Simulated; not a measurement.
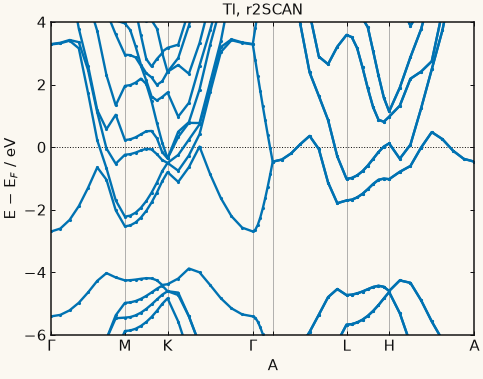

Band structure. Energies are counted from the Fermi level. The path runs straight from each named point to the next.

Structure: Tl, space group P6_3/mmc (No. 194), 4 atoms in the cell; a = 3.509 Å, c = 11.266 Å (hexagonal axes).

r2SCAN, all-electron LAPW, no spin polarisation, no spin-orbit coupling, 9×9×3 k mesh, Fermi-Dirac smearing of 0.05 eV.

Q: Metal, semiconductor or insulator?

A: A metal: bands cross the Fermi level along this path.

Q: Which levels at K lie nearest to the Fermi level?

A: At K the nearest levels lie 0.36 eV below and 1.75 eV above the Fermi level.

Spin-orbit coupling is left out, which matters for Tl. Bands are joined in order of energy, so crossings between the computed points show as kinks or gaps.

Cost: the r2SCAN band structure behind this (4 atoms in its input) took 29 s on 2 threads of AMD EPYC 7R13 (Zen 3), with a peak memory of 0.72 GiB. The host was shared, so the time is rough. The program was a development build.
